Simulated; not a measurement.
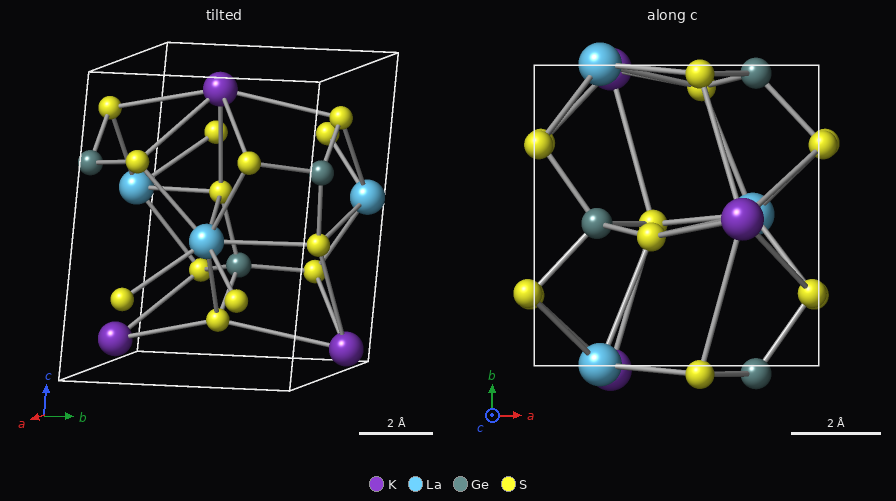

Ball-and-stick representation of a periodic structure, projected slightly off an axis and along the c axis. The lines enclose the conventional unit cell; boundary atoms appear with their images.

KLaGeS4, space group P2_1 (No. 4), a = 6.720 Å, b = 6.783 Å, c = 8.722 Å, α = 90.00°, β = 107.16°, γ = 90.00°. Source of the structure: a structure listed in the Materials Project. Earlier steps of the study may have refined or changed the cell and positions. The program was used for an electronic-structure calculation on it.

This one geometry was computed with an electronic-structure code (DFT, plane waves, PAW) at five levels of theory: PBE, PBE0, HSE06, r2SCAN and PBE with spin-orbit coupling. It was relaxed beforehand with r2SCAN.

How does the band gap change with the level of theory?

Answer. PBE with spin-orbit coupling: a gap of 2.45 eV, indirect; PBE: a gap of 2.46 eV, indirect; r2SCAN: a gap of 2.84 eV, indirect; HSE06: a gap of 3.46 eV, indirect; PBE0: a gap of 4.18 eV, indirect.

Collect the results in a table.

Answer.
| level | cutoff (eV) | k-mesh of the run's cell | gap (eV) | pressure (GPa) |
| --- | --- | --- | --- | --- |
| PBE | 420 | 4×4×4 | 2.46 | 1.1 |
| PBE0 | 420 | 2×2×2 | 4.18 | -0.1 |
| HSE06 | 420 | 2×2×2 | 3.46 | 0.0 |
| r2SCAN | 500 | 4×4×4 | 2.84 | 0.0 |
| PBE with spin-orbit coupling | 420 | 4×4×4 | 2.45 | 1.1 |

Gaps are taken on the k-mesh or band path of each run.

Time and hardware: 5 timed runs behind this (inputs of 14 atoms) needed 10 s to 2 min of wall time each (median 38 s), on one NVIDIA H100 GPU, with 2 threads of AMD EPYC 7R13 (Zen 3). Among them: r2SCAN single point, 10 s; PBE band structure, 38 s; HSE06 single point, 83 s; PBE0 single point, 2 min. Each time covers all that its run computed. The hosts were shared, and the program was a development build.
